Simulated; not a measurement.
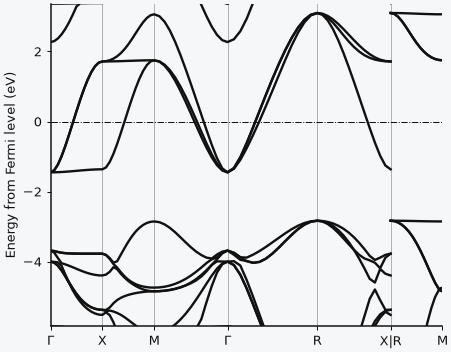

Describe the figure.

Band structure of NaWO3, space group Pm-3m, 5 atoms in the cell. Method: DFT PBEsol, scalar-relativistic, plane waves, PAW, no spin polarisation, 10×10×10 k mesh, 420 eV cutoff, Gaussian smearing of 0.1 eV. Energies are counted from the Fermi level.

A metal: 3 bands cross the Fermi level along this path. Bands cross the Fermi level on Γ–X, X–M, M–Γ, Γ–R and R–X, and not on R–M. At R the nearest levels lie 2.83 eV below and 3.10 eV above the Fermi level.

The electron count is odd and the run has no spin polarisation, so a magnetic state may lie lower. Spin-orbit coupling is left out, which matters for W.

Time and hardware: the PBEsol single point behind this (5 atoms in its input) took 59 s (wall time) on one thread of Arm Neoverse V2, with a peak memory of 0.39 GiB. The host was shared, so the time is rough. The program was a development build.
